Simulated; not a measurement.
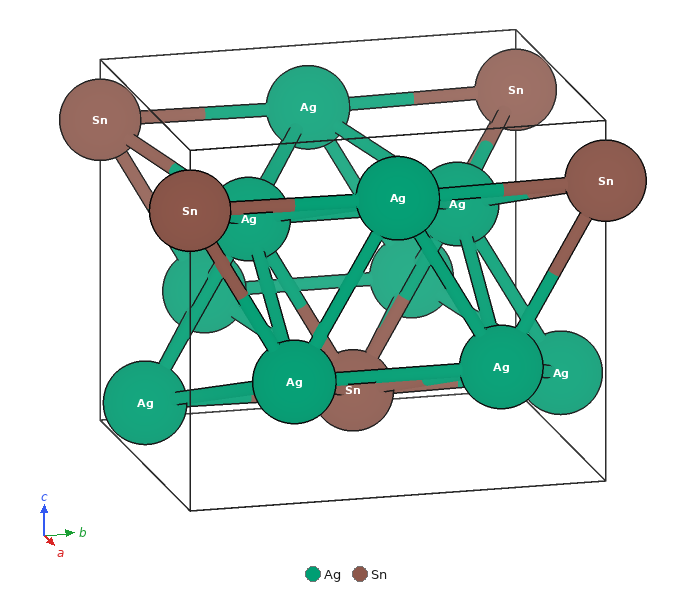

The crystal in a ball-and-stick representation, seen slightly off an axis. One conventional unit cell is outlined, and atoms on its boundary appear in each equivalent place. Cell: a = 4.89 Å, b = 6.04 Å, c = 5.26 Å, α = 90.00°, β = 90.00°, γ = 90.00°.

The structure was taken from a structure as deposited in the Crystallography Open Database. Earlier steps of the study may have refined or changed the cell and positions. It was run through an electronic-structure code as a DFT input.

Q: Summary of the structure:

A: The formula is Ag₃Sn. The symmetry is that of Pmmn (No. 59), on a primitive orthorhombic lattice. Cell content 6 Ag, 2 Sn; Z = 2. Each Ag is bonded to eight Ag and four Sn in an anticuboctahedral arrangement (about 3.0 to 3.1 Å to Ag, 3.0 Å to Sn). Sn is linked to twelve Ag in an anticuboctahedral arrangement at about 3.0 Å. The bonds build a three-dimensional framework.

Results below were computed with an electronic-structure code, DFT PBE, scalar-relativistic, plane waves, PAW; the settings were a cutoff energy of 420 eV, the zone sampled with 8×6×8 points, Gaussian smearing of 0.1 eV, no spin polarisation.

Q: Predict the gap.

A: No gap: in this calculation bands cross the Fermi level.

Q: Predict the Bader charges.

A: Ag -0.11 e; Sn +0.33 e.

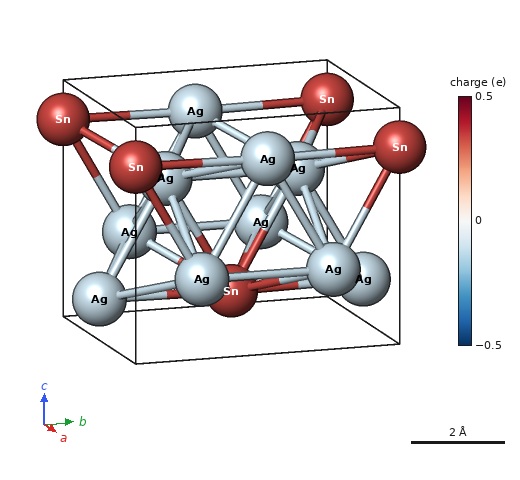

The atoms coloured by those charges. The run's cell of 8 atoms is drawn.

Q: Is this an equilibrium geometry for the method given?

A: Yes. All forces vanish to within 0.01 eV/Å. The pressure is 0.0 GPa, close to zero.

Run time: the PBE single point behind this (8 atoms in its input) took 60 s (wall time) on 2 threads of AMD EPYC 9R45 (Zen 5), with a peak memory of 2 GiB. The command was `dft run input.yaml --threads 2 --pin off --max-ram 5120MiB --backend cpu --events-out ev --progress --plain --runs-dir out`. The host was shared with other jobs. The program was a development build.
